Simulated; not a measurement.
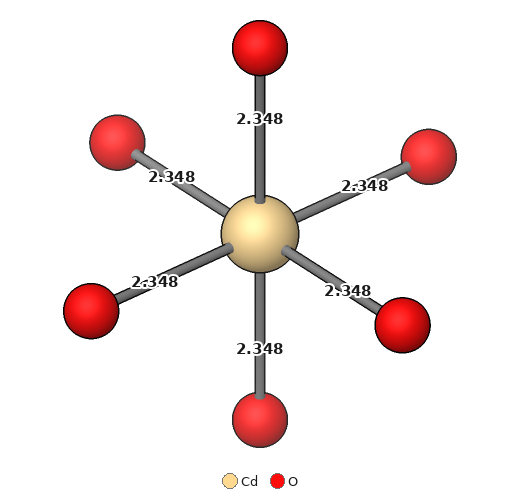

The surroundings of site Cd1 (at 0.000, 0.000, 0.000) in CdO (Fm-3m, No. 225), with bond lengths in Å.

The cell is taken from a calculation's input that goes back to an entry of the Crystallography Open Database (an earlier step may have relaxed or displaced it).

```xyz
8
Lattice="4.6963 0.0000 0.0000 0.0000 4.6963 0.0000 0.0000 0.0000 4.6963" Properties=species:S:1:pos:R:3 pbc="T T T"
Cd    0.0000    0.0000    0.0000
O     2.3481    0.0000    0.0000
Cd    0.0000    2.3481    2.3481
O     2.3481    2.3481    2.3481
Cd    2.3481    0.0000    2.3481
O     0.0000    0.0000    2.3481
Cd    2.3481    2.3481    0.0000
O     0.0000    2.3481    0.0000
```

Bond valence s = exp((R0 − d)/b), R0 fitted to published crystal structures with b = 0.37 Å; R0 in Å: Cd2+–O 1.893.

**Calculate the bond-valence sum of Cd1 from the bonds drawn.**

6 × 0.292 = 1.75 v.u., against a formal valence of 2: underbonded (bonds long for this ion) by 0.25.

**And over the whole structure?**

| site | x, y, z | formal valence | bond-valence sum | difference |
| --- | --- | --- | --- | --- |
| Cd1 | 0.000, 0.000, 0.000 | +2 | 1.78 | -0.22 |
| O1 | 0.500, 0.000, 0.000 | −2 | 1.78 | -0.22 |

These sums include all anions within 5 Å. The global instability index (root mean square of the differences over all atoms) is 0.22 v.u.: above 0.2, which by the usual rule of thumb marks a strained structure, or a parameter that doesn't suit the bond. The cell was not relaxed for this table, and a volume that is off by a few per cent shifts all sums together.

The LDA single point behind this (2 atoms in its input) took 4 s on one thread (processor not recorded). Command: `dft run input.yaml --threads 1 --pin off --max-ram 1228MiB --backend cpu --events-out ev --progress --plain --runs-dir out`. The program was a development build.
